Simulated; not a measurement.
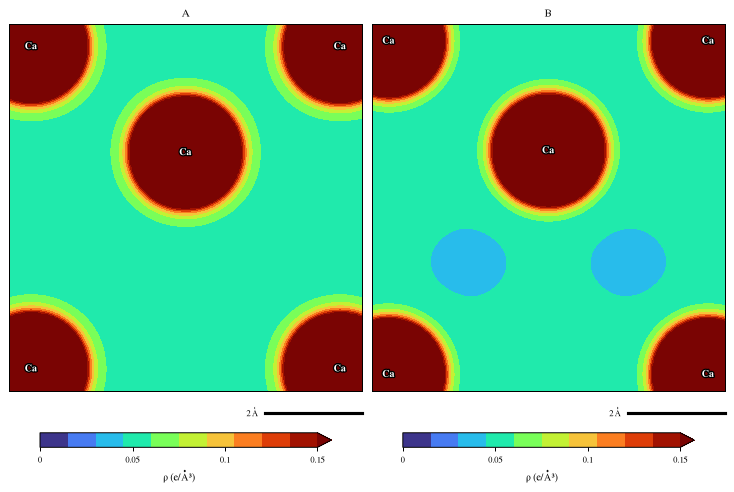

Ca. The valence pseudo-density of two cells that differ in size, on the (110) plane of each (indices in the axes of the calculation cell), at one length scale and on one colour scale; one has 41.0 and the other 45.3 Å³ an atom.

All numbers below come from Kohn-Sham DFT of a periodic cell, PBE, built-in PAW.

Core electrons are frozen (PAW), and the valence fields are smoothed inside the atomic spheres.

Question: Which is the denser cell? Describe the effect of the change.

Answer: Panel A is the smaller cell, by 10 % in volume. From the larger cell to the smaller, one Ca–Ca contact goes from 4.00 to 3.87 Å, and the density at its midpoint from 0.05 to 0.06 e/Å³; the pressure goes from −1.0 to 0.6 GPa.

Of two timed runs behind this (PBE single point; inputs of 2 atoms), the shorter took 2.4 s of wall time and the longer 2.6 s, on 2 threads of Arm Neoverse V1. The hosts were shared, so the times are rough. The program was a development build.
